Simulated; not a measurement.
# Mending a single-point calculation on SnO$_{2}$

System: SnO$_{2}$ (3 atoms in the cell).
Method of the first run: DFT, PBE, plane waves, PAW, PAW set soft_1, no spin polarisation.

The structure derives from a Materials Project entry. Some settings of this run were made unusual or wrong on purpose. Text and figures count atoms from 1; the logs count them from 0 in places.

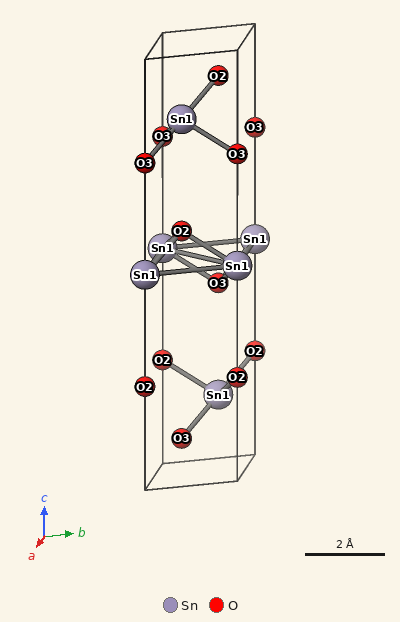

Fig. 1: The structure as given in the input (ball-and-stick view of the cell 3 times as large as that of the calculation, set on its symmetry axes, seen slightly off an axis; atoms are numbered from 1 in the order of the input). Near neighbours in the crystal (not all of them lie inside the picture): Sn has 6 O at 1.68 Å and 6 Sn at 2.52 Å; O has 3 Sn at 1.68 Å.

Input file, the first run:
```yaml
crystal:
  lattice:
    - [1.25795181, 0.72627882, 3.82673063]
    - [-1.25795181, 0.72627882, 3.82673063]
    - [0.0, -1.45255763, 3.82673063]
  atoms:
    - { symbol: Sn, position: [0.5, 0.5, 0.5] }
    - { symbol: O, position: [0.2406435246, 0.2406435246, 0.2406435246] }
    - { symbol: O, position: [0.7593564754, 0.7593564754, 0.7593564754] }
basis:
  ecutwfc: 520.0
kpoints:
  mp_grid: { grid: [12, 12, 12] }
hamiltonian:
  xc: pbe
  pseudopotentials: { kind: paw, paw: { folder: soft_1 } }
scf:
  occupations: { method: gaussian, width: 0.05 }
  max_iter: 60
output:
  forces: true
  eigenvalues: true
  stress: true
```

Command:
```bash
dft run input.yaml --threads 1 --pin off --max-ram 2048MiB --backend cpu --events-out ev --progress --plain --runs-dir out
```

Hardware: 1 thread of Arm Neoverse N1, 98 GiB of memory available, shared host.

Output, shortened to warnings, some set-up lines, iterations and results (the first run):
```
Basis set: ecut = 520 eV, 561 PW (Γ), FFT grids on a1−a3, a2−a3, a3, exchange–correlation on 40×40×64 points (8 copies of the dense FFT grid, shifted against one another)
Symmetry: 12 space group operations
k-points: 189 of 1728
Initial density: superposition of atomic densities (chi_scale 0.1, normalization cell, long waves kept (reshape's long-wave potential 0.02 eV rms))
[...]
SCF iter   1: F=—  HF=-7143.265532 eV  |F-HF|=—  |Δ(HF+E_count)|=         —  Δρ=2.29e-1  dr2=7.86e0  ethr=3.10e-3  ⟨swp⟩=7.6  Hψ=21108  notcnv=0
SCF iter   2: F=—  HF=-7140.565168 eV  |F-HF|=—  |Δ(HF+E_count)|=    2.70e0  Δρ=4.92e-2  dr2=1.69e-1  ethr=3.10e-3  ⟨swp⟩=4.1  Hψ=9837  notcnv=0
SCF iter   3: F=—  HF=-7140.607847 eV  |F-HF|=—  |Δ(HF+E_count)|=   4.27e-2  Δρ=1.82e-2  dr2=2.74e-2  ethr=6.51e-4  ⟨swp⟩=3.3  Hψ=7509  notcnv=0
SCF iter   4: F=—  HF=-7140.632761 eV  |F-HF|=—  |Δ(HF+E_count)|=   2.49e-2  Δρ=6.01e-3  dr2=2.69e-3  ethr=1.05e-4  ⟨swp⟩=2.9  Hψ=5963  notcnv=0
SCF iter   5: F=—  HF=-7140.635156 eV  |F-HF|=—  |Δ(HF+E_count)|=   2.40e-3  Δρ=5.26e-4  dr2=2.75e-5  ethr=1.03e-5  ⟨swp⟩=2.7  Hψ=6847  notcnv=0
SCF iter   6: F=—  HF=-7140.635203 eV  |F-HF|=—  |Δ(HF+E_count)|=   4.62e-5  Δρ=1.27e-4  dr2=1.09e-6  ethr=1.06e-7  ⟨swp⟩=2.9  Hψ=6344  notcnv=0
SCF iter   7: F=-7140.635204 eV  HF=-7140.635204 eV  |F-HF|=1.65e-8  |Δ(HF+E_count)|=   1.12e-6  Δρ=1.27e-5  dr2=7.93e-9  ethr=3.85e-10  ⟨swp⟩=10.0  Hψ=21341  notcnv=0
SCF 1 converged in 7 iterations: F = -7140.635204 eV  dr2 = 7.93e-9
SCF converged after 7 iterations
Free energy (F): -7140.635204 eV
Harris-Foulkes:  -7140.635204 eV  (|F-HF|=1.65e-8)
Internal energy: -7140.635204 eV  (E = F + TS)
E sigma→0 (E₀):  -7140.635204 eV
Fermi energy:    24.489385 eV
--- Per-component energies (eV) ---
  E_band       = 182.740714
  E_kinetic    = 572.726126
  E_local      = -1457.981473  (includes V_loc(G=0)·N_el)
  E_nonlocal   = 272.394854
  E_hartree    = 753.387951
  E_xc         = -282.152042
  E_vxc        = -280.879986  (∫ρ·V_xc dr)
  E_paw        = -4713.179666  (= ΣΔE_a)
  E_vpaw       = -430.295298  (= ΣTr[D̂ρ^β])
  E_aug_tail   = 0.000527  (compensation charges beyond the density's cutoff)
  E_ewald      = -2285.831482
  E_smearing   = -0.000000  (= −TS)
  E_closure    = 0.000000  (closes the sum)
  Σ components = -7140.635204   (vs F -7140.635204, Δ=0.00e0)
--- Forces (eV/Å), atoms counted from 1 ---
  atom   1  Sn    -0.00000000     0.00000000     0.00000000
  atom   2  O      0.00000000     0.00000001    21.87800838
  atom   3  O     -0.00000000    -0.00000001   -21.87800838
  max |Σ_I F_I| component: 7.11e-15 eV/Å
--- Stress (GPa, compression-positive) ---
      591.202797       0.000000       0.000000
        0.000000     591.202797      -0.000000
        0.000000      -0.000000     323.101414
  P = ⅓ Tr σ = 501.8357 GPa (5018.357 kbar)
```

**What should be changed in this input?**

This input holds a deliberate fault: a lattice far too small (`crystal.lattice`). The atoms are squeezed together and the pressure is enormous. The run converged all the same; its numbers are those of the faulty input and shouldn't be used.

A run of the same system that converges differs from this input as follows (lines with − go, lines with + come):
```diff
-    - [1.25795181, 0.72627882, 3.82673063]
-    - [-1.25795181, 0.72627882, 3.82673063]
-    - [0.0, -1.45255763, 3.82673063]
+    - [1.6310229378, 0.9416715322, 4.9616252294]
+    - [-1.6310229378, 0.9416715322, 4.9616252294]
+    - [0.0, -1.8833430644, 4.9616252294]
-  max_iter: 60
```

Output, shortened to warnings, some set-up lines, iterations and results (the second run):
```
Basis set: ecut = 520 eV, 1213 PW (Γ), FFT grids on a1−a3, a2−a3, a3, exchange–correlation on 50×50×80 points (8 copies of the dense FFT grid, shifted against one another)
Symmetry: 12 space group operations
k-points: 189 of 1728
Initial density: superposition of atomic densities (chi_scale 0.1, normalization cell, long waves kept (reshape's long-wave potential 0.14 eV rms))
[...]
SCF iter   1: F=—  HF=-7158.724867 eV  |F-HF|=—  |Δ(HF+E_count)|=         —  Δρ=5.45e-2  dr2=1.01e0  ethr=3.10e-3  ⟨swp⟩=6.2  Hψ=18889  notcnv=0
SCF iter   2: F=—  HF=-7158.485511 eV  |F-HF|=—  |Δ(HF+E_count)|=   2.39e-1  Δρ=2.52e-2  dr2=1.22e-1  ethr=3.10e-3  ⟨swp⟩=3.0  Hψ=7945  notcnv=0
SCF iter   3: F=—  HF=-7158.494991 eV  |F-HF|=—  |Δ(HF+E_count)|=   9.48e-3  Δρ=9.36e-3  dr2=4.23e-2  ethr=4.69e-4  ⟨swp⟩=2.6  Hψ=5637  notcnv=0
SCF iter   4: F=—  HF=-7158.489816 eV  |F-HF|=—  |Δ(HF+E_count)|=   5.18e-3  Δρ=4.45e-3  dr2=5.91e-3  ethr=1.63e-4  ⟨swp⟩=2.0  Hψ=5262  notcnv=0
SCF iter   5: F=—  HF=-7158.488942 eV  |F-HF|=—  |Δ(HF+E_count)|=   8.74e-4  Δρ=6.57e-4  dr2=1.06e-4  ethr=2.27e-5  ⟨swp⟩=2.3  Hψ=5906  notcnv=0
SCF iter   6: F=—  HF=-7158.488992 eV  |F-HF|=—  |Δ(HF+E_count)|=   4.96e-5  Δρ=9.74e-5  dr2=1.41e-6  ethr=4.09e-7  ⟨swp⟩=2.1  Hψ=4309  notcnv=0
SCF iter   7: F=—  HF=-7158.489000 eV  |F-HF|=—  |Δ(HF+E_count)|=   8.29e-6  Δρ=1.34e-5  dr2=3.75e-8  ethr=3.85e-10  ⟨swp⟩=7.6  Hψ=17198  notcnv=0
SCF iter   8: F=-7158.489000 eV  HF=-7158.489000 eV  |F-HF|=1.32e-10  |Δ(HF+E_count)|=   6.16e-8  Δρ=1.31e-6  dr2=4.73e-10  ethr=1.44e-10  ⟨swp⟩=2.9  Hψ=11535  notcnv=0
SCF 1 converged in 8 iterations: F = -7158.489000 eV  dr2 = 4.73e-10
SCF converged after 8 iterations
Free energy (F): -7158.489000 eV
Harris-Foulkes:  -7158.489000 eV  (|F-HF|=1.32e-10)
Internal energy: -7158.489000 eV  (E = F + TS)
E sigma→0 (E₀):  -7158.489000 eV
Fermi energy:    6.287224 eV
--- Per-component energies (eV) ---
  E_band       = -147.990425
  E_kinetic    = 500.983944
  E_local      = -2138.921659  (includes V_loc(G=0)·N_el)
  E_nonlocal   = 249.011218
  E_hartree    = 957.193048
  E_xc         = -266.692224
  E_vxc        = -260.121695  (∫ρ·V_xc dr)
  E_paw        = -4697.080722  (= ΣΔE_a)
  E_vpaw       = -413.327930  (= ΣTr[D̂ρ^β])
  E_aug_tail   = 0.000479  (compensation charges beyond the density's cutoff)
  E_ewald      = -1762.983084
  E_smearing   = -0.000000  (= −TS)
  E_closure    = 0.000000  (closes the sum)
  Σ components = -7158.489000   (vs F -7158.489000, Δ=0.00e0)
--- Forces (eV/Å), atoms counted from 1 ---
  atom   1  Sn    -0.00000000    -0.00000000    -0.00000000
  atom   2  O     -0.00000000    -0.00000000    -1.29451372
  atom   3  O      0.00000000     0.00000000     1.29451372
  max |Σ_I F_I| component: 4.44e-16 eV/Å
--- Stress (GPa, compression-positive) ---
       -8.297077       0.000000       0.000000
        0.000000      -8.297077      -0.000000
        0.000000      -0.000000      -9.719624
  P = ⅓ Tr σ = -8.7713 GPa (-87.713 kbar)
```

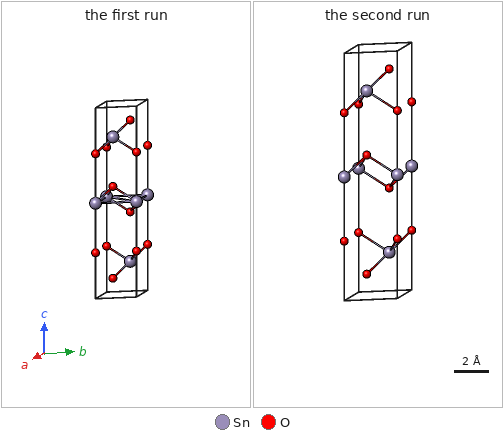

Fig. 2: The two input geometries at one scale (ball-and-stick view of the cell 3 times as large as that of the calculation, set on its symmetry axes, seen slightly off an axis). No atom moves by more than 0.005 Å relative to the cell. The drawn cell changes as follows: a = b 2.516 → 3.262 Å (+29.7 %), c 11.480 → 14.885 Å (+29.7 %); the volume changes by +118.0 %. Among the contacts that change: Sn–Sn 2.516 → 3.262 Å, O–Sn 1.683 → 2.182 Å.

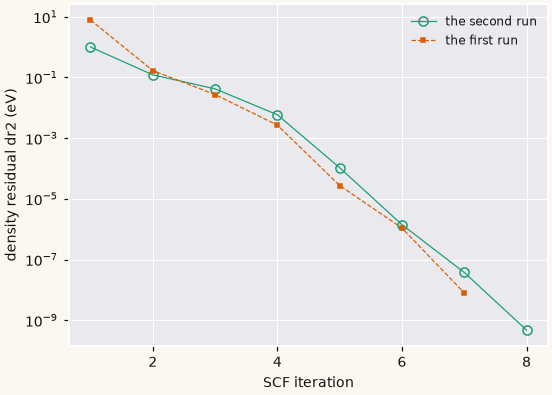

Fig. 3: Convergence of the two runs: density residual dr2 against the SCF iteration. The second run takes 8 iterations in all, and the first run takes 7.

The two runs side by side:

| quantity | the first run | the second run |
| --- | --- | --- |
| outcome | converged | converged |
| free energy per atom (eV) | −2380.2117 | −2386.1630 |
| gap on the mesh (eV) | 8.47 | 1.69 |
| pressure (GPa) | 501.84 | −8.77 |
| volume per atom (Å³) | 6.99 | 15.24 |
| largest force (eV/Å) | 21.878 | 1.295 |
| SCF iterations | 7 | 8 |
| irreducible k-points | 189 | 189 |
| plane waves at Γ | 561 | 1213 |
| wall time (shared host) | 12 s | 22 s |

With the same functional and potentials, the second run lies 5951.3 meV per atom lower. The gap on the mesh goes from 8.47 to 1.69 eV. The pressure goes from 501.84 to −8.77 GPa. The largest force goes from 21.878 to 1.295 eV/Å. The volume per atom goes from 6.99 to 15.24 Å³. The SCF takes 8 iterations against 7. The plane waves at Γ go from 561 to 1213. On the same kind of shared host the second run took about 1.9 times as long.

Notes on the second run: The cell is under a tension of 8.8 GPa at this level, so it is not at its volume of zero pressure.
